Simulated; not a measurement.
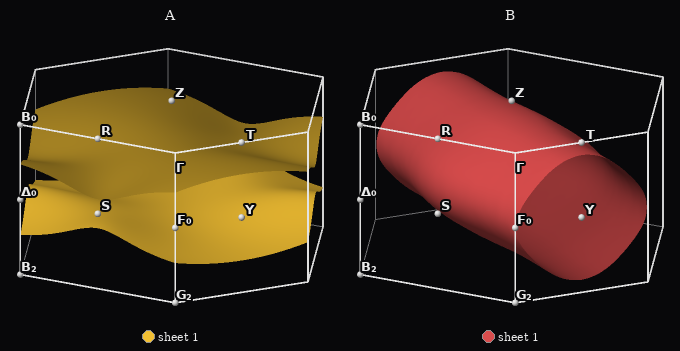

Constant-energy surfaces of BrCl (space group Cmc2_1, No. 36) near its two band edges (0.20 eV into the valence band, 0.10 eV into the conduction band), in unknown order.

These are results of DFT PBE, scalar-relativistic, plane waves, PAW; levels and slopes on a dense k mesh at the converged density, not measurements. No spin polarisation. k mesh for the levels: 22×22×12. Unrelaxed database geometry. The cell comes from a database of computed structures, not from a measurement.

Masses come from a second pass at points close to the extrema; at the energies drawn a band may no longer be parabolic.

Question: Which panel shows the holes and which the electrons?

Answer: A shows the valence band (holes), B the conduction band (electrons).

Question: Describe the extrema and the gap.

Answer: Valence band (extrema up to 0.20 eV from the edge): one maximum at Y, principal masses 0.98, 5.67 and 7.24 mₑ. Band 14 forms the valence edge. The surfaces also take in Γ, where this band lies 0.12 eV below its edge.
Conduction band (extrema up to 0.10 eV from the edge): two equivalent minima on the Γ–Z line, nearly flat in one direction, with masses 1.37 and 4.67 mₑ across; two equivalent minima on the Δ₀–Γ line, 0.01 eV above the edge, nearly flat in one direction, with masses 2.87 and 8.06 mₑ across. Band 15 forms the conduction edge. The surfaces also take in Γ and Y, where this band lies 0.03 and 0.07 eV above its edge, so they needn't be separate pockets.
The gap is indirect, 1.80 eV at this level of theory (semilocal functionals give gaps that are too small, and can reorder valleys that lie close). Another valley lies within 0.05 eV of an edge.

Spin-orbit coupling, left out here, can change the gap, its kind, the place of the band edges and the masses, since the compound holds Br.

The run behind this (4 atoms in its input) needed 8.5 min (wall time) on one thread of Arm Neoverse N1, with a peak memory of 1.5 GiB. The command was `dft run input.yaml --threads 1 --pin off --max-ram 3072MiB --backend cpu --events-out ev --progress --plain --runs-dir out`. The host was shared with other jobs. The program was a development build.
